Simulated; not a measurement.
Cell and atoms:

```cif
data_structure
_symmetry_space_group_name_H-M 'P 1'
_symmetry_Int_Tables_number 1
_cell_length_a 3.4450
_cell_length_b 3.4450
_cell_length_c 5.7630
_cell_angle_alpha 90.000
_cell_angle_beta 90.000
_cell_angle_gamma 120.000
_cell_volume 59.23
loop_
_atom_site_label
_atom_site_type_symbol
_atom_site_fract_x
_atom_site_fract_y
_atom_site_fract_z
_atom_site_occupancy
Fe1 Fe 0.00000 0.00000 0.50000 1
Fe2 Fe 0.00000 0.00000 0.00000 1
S1 S 0.33333 0.66667 0.75000 1
S2 S 0.66667 0.33333 0.25000 1
```

Describe what this structure looks like.

The material is FeS. Its lattice is primitive hexagonal, its space group P6_3/mmc (No. 194). Among the common structure types it is nickel arsenide (NiAs) type. One cell contains 2 Fe, 2 S, 4 atoms in all. Fe is surrounded by six S in an octahedral arrangement at 2.46 Å. The neighbours of S are six Fe in a distorted trigonal prismatic arrangement at 2.46 Å. Not all metal-metal contacts are counted. The bonds build a three-dimensional framework.

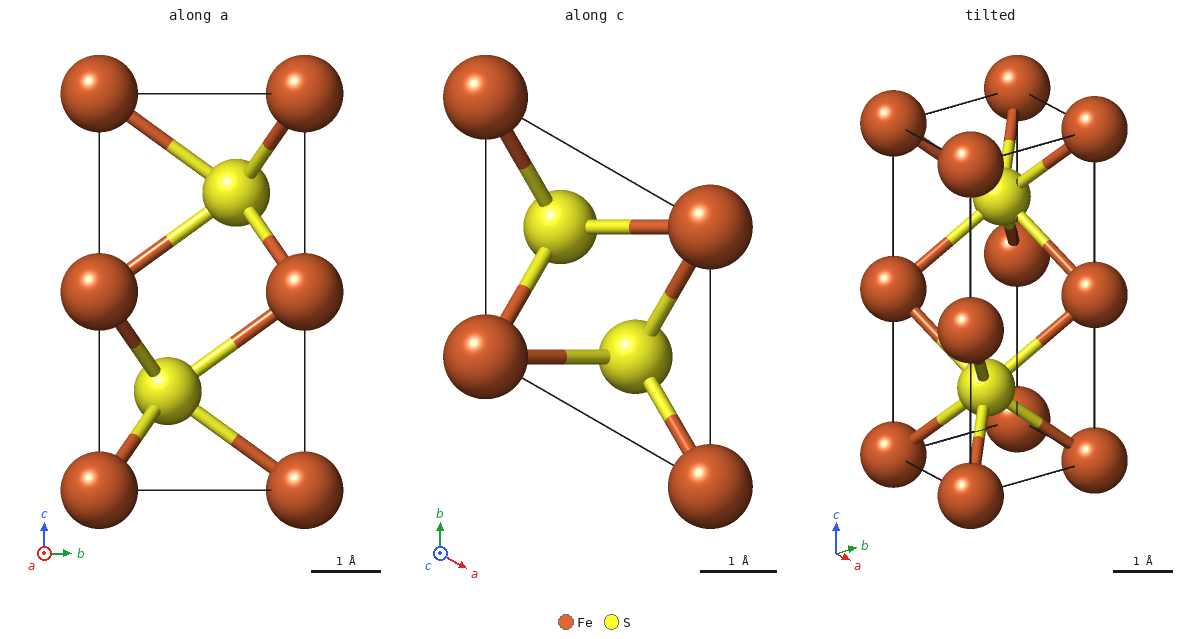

Shown here is a ball-and-stick view of the crystal, taken along the a axis, along the c axis and slightly off an axis. The conventional unit cell is drawn as a box. Colours: iron orange, sulfur yellow.

The initial geometry was a structure as deposited in the Crystallography Open Database. Earlier steps of the study may have refined or changed the cell and positions. It was the input of a calculation with the program.

Timing: the run behind this (8 atoms in its input) took 1.9 min of wall time on 2 threads (processor not recorded). The program was a development build.
